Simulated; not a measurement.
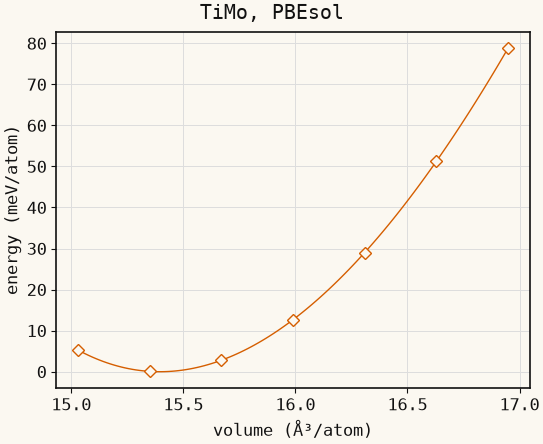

The plot gives the computed energy against volume for TiMo, space group Cmmm (No. 65).

The given structure:
```yaml
crystal:
  lattice:
    - [1.59357, -2.36042, 0.00000]
    - [1.59357, 2.36042, 0.00000]
    - [0.00000, 0.00000, 4.25072]
  atoms:
    - { symbol: Mo, position: [0.00000, 0.00000, 0.00000] }
    - { symbol: Ti, position: [0.50000, 0.50000, 0.50000] }
```

Calculation: plane-wave DFT, no spin polarisation; energies at scaled volumes of the given cell, shape and fractions fixed, counted from the fit's minimum, third-order Birch-Murnaghan fit. Level: PBEsol.

k mesh 10×10×6; occupations Fermi–Dirac; smearing width 0.05 eV; potentials built-in PAW; wave cutoff 420 eV; density cutoff 1680 eV.

This calculation gives: equilibrium volume 15.39 Å³/atom and bulk modulus 188 GPa.

Now the level changes from PBEsol to r2SCAN. The second calculation uses wave cutoff 500.0 eV. How do these quantities change?

The equilibrium volume rises from 15.39 to 15.82 Å³/atom (+2.8 %) and the bulk modulus falls from 188 to 183 GPa (−2.7 %).

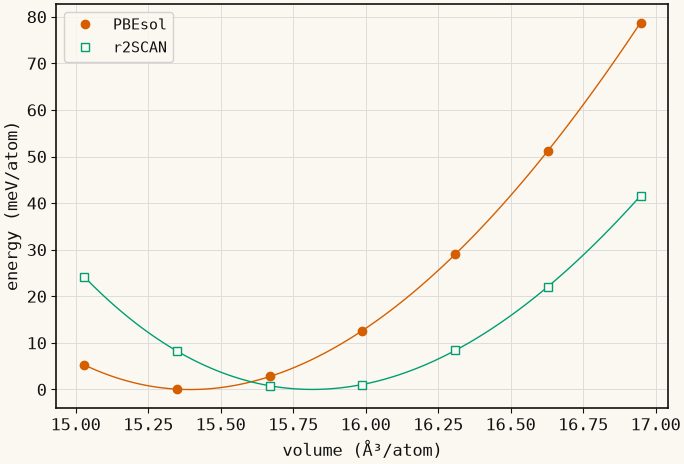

The two results together.

For both, limits of the calculation: the atomic fractions, and in a volume scan the shape, are frozen while scaling, which makes layered, chain and framework solids too stiff.

V0 and the bulk modulus come from third-order Birch–Murnaghan fits.

Wall time of the runs with 2 atoms in the input: PBEsol single point (7 runs), 2.7 to 4.4 s each; r2SCAN single point (7 runs), 6.4 to 9.1 s each; PBEsol equation of state, 26 s; r2SCAN equation of state, 53 s. They ran on one thread of Intel Xeon at 2.3 GHz. The times give a sense of scale, and aren't a controlled comparison. The hosts were shared with other jobs. The program was a development build.
